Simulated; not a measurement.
Ga₂O₃

Input file:

```
crystal:
  lattice:
    - [2.5287245564, 1.4599598033, 4.5410352127]
    - [-2.5287245564, 1.4599598033, 4.5410352127]
    - [0.0, -2.9199196066, 4.5410352127]
  atoms:
    - { symbol: Ga, position: [0.3687145766, 0.3687145766, 0.3687145766] }
    - { symbol: Ga, position: [0.1569770688, 0.1569770688, 0.1569770688] }
    - { symbol: Ga, position: [0.6312854234, 0.6312854234, 0.6312854234] }
    - { symbol: Ga, position: [0.8430229312, 0.8430229312, 0.8430229312] }
    - { symbol: O, position: [0.5565287272, 0.9501820608, 0.243076532] }
    - { symbol: O, position: [0.243076532, 0.5565287272, 0.9501820608] }
    - { symbol: O, position: [0.9501820608, 0.243076532, 0.5565287272] }
    - { symbol: O, position: [0.4434712728, 0.0498179392, 0.756923468] }
    - { symbol: O, position: [0.756923468, 0.4434712728, 0.0498179392] }
    - { symbol: O, position: [0.0498179392, 0.756923468, 0.4434712728] }
basis:
  ecutwfc: 420
kpoints:
  mp_grid: { grid: [6, 6, 6] }
hamiltonian:
  xc: pbe
scf:
  occupations: { method: gaussian, width: 0.05 }
output:
  forces: true
  stress: true
  eigenvalues: true
  write_density: true
  write_potential: true
  elf: true
  volumetric_format: npy
```

Launched as:

```sh
dft run input.yaml --threads 2 --pin off --max-ram 5120MiB --backend cpu --events-out ev --progress --plain --runs-dir out
```

Below, planes, directions and counts refer to the conventional cell (a = 5.06 Å, b = 5.06 Å, c = 13.62 Å, α = 90.00°, β = 90.00°, γ = 120.00°).

Space group R-3; not relaxed (largest force 1.1 eV/Å); computed pressure about 2 GPa in this cell.

Level of theory: DFT PBE, scalar-relativistic, plane waves, PAW.

### What will maps of the valence pseudo-density and electron localisation function show?

Ga–O (1.91 Å): the density is about 0.73 e/Å³ at the midpoint; the ELF peaks at about 0.80 in the valence shell of O, 0.6 Å from its nucleus, and is about 0.35 at the midpoint.
Ga–O (1.99 Å): ρ is about 0.61 e/Å³ halfway; the ELF peaks at about 0.85 in the valence shell of O, 0.6 Å from its nucleus, and is about 0.30 at the midpoint.

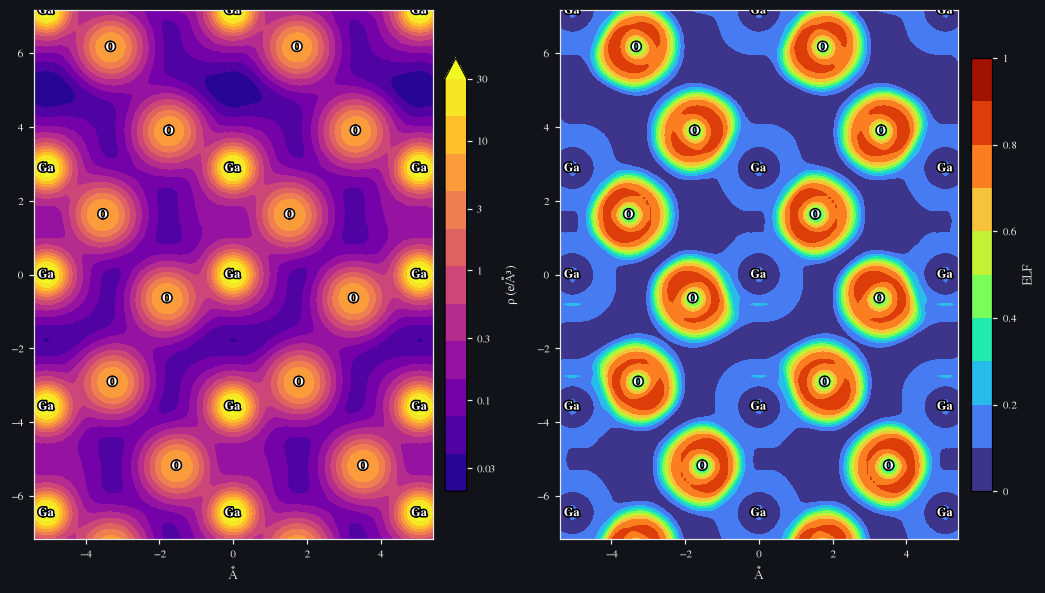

Computed valence pseudo-density and electron localisation function on the (100) plane of the conventional cell, in this order. 

In a PAW calculation such maps are meaningful between the atoms, not at the nuclei.

Timing: a run of the PBE single point behind this (10 atoms in its input) took 9.1 s of wall time on 2 threads of Intel Xeon Platinum 8259CL (Skylake/Cascade Lake), with a peak memory of 0.55 GiB. The host was shared with other jobs. The program was a development build.
